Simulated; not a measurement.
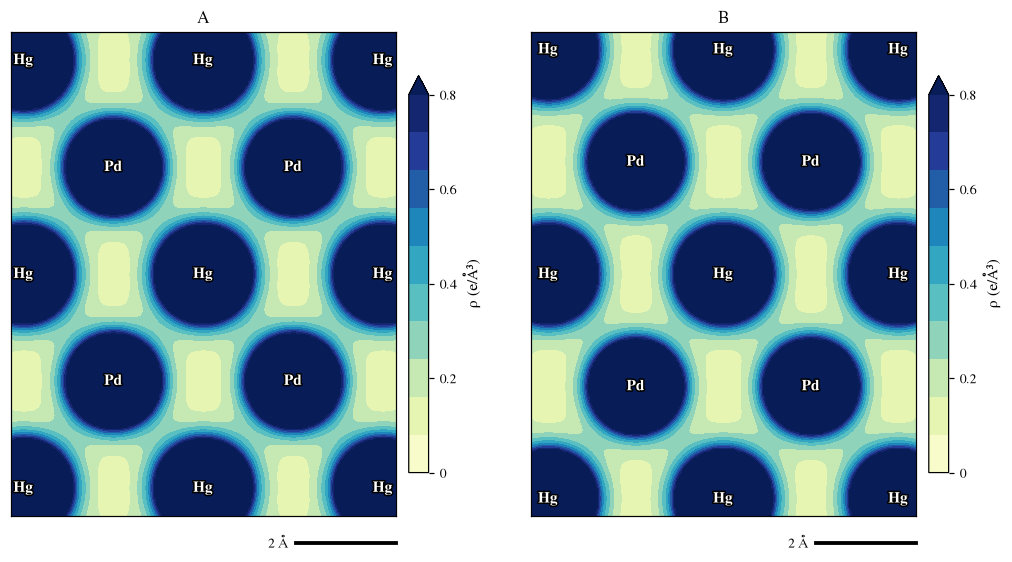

HgPd. The valence electron density of two cells that differ in size and shape, on the (110) plane of each (indices in the axes of the calculation cell), at one length scale and on one colour scale: B has 17.8 Å³ an atom and A 16.5.

Space group P4/mmm.

Theory: DFT r2SCAN, scalar-relativistic, plane waves, PAW.

The density is the valence pseudo-density of a PAW calculation; it isn't the true density close to the nuclei.

Question: What does the compression do to the bonding and the properties?

Answer: From the larger cell to the smaller, the shortest Hg–Pd contact goes from 2.85 to 2.80 Å, and the density at its midpoint from 0.26 to 0.29 e/Å³; the pressure goes from −1.7 to 9 GPa.

Timing: of two timed runs behind this (r2SCAN single point; inputs of 2 atoms), the shorter took 43 s of wall time and the longer 44 s, on one thread of Arm Neoverse V1. The hosts were shared with other jobs. The program was a development build.
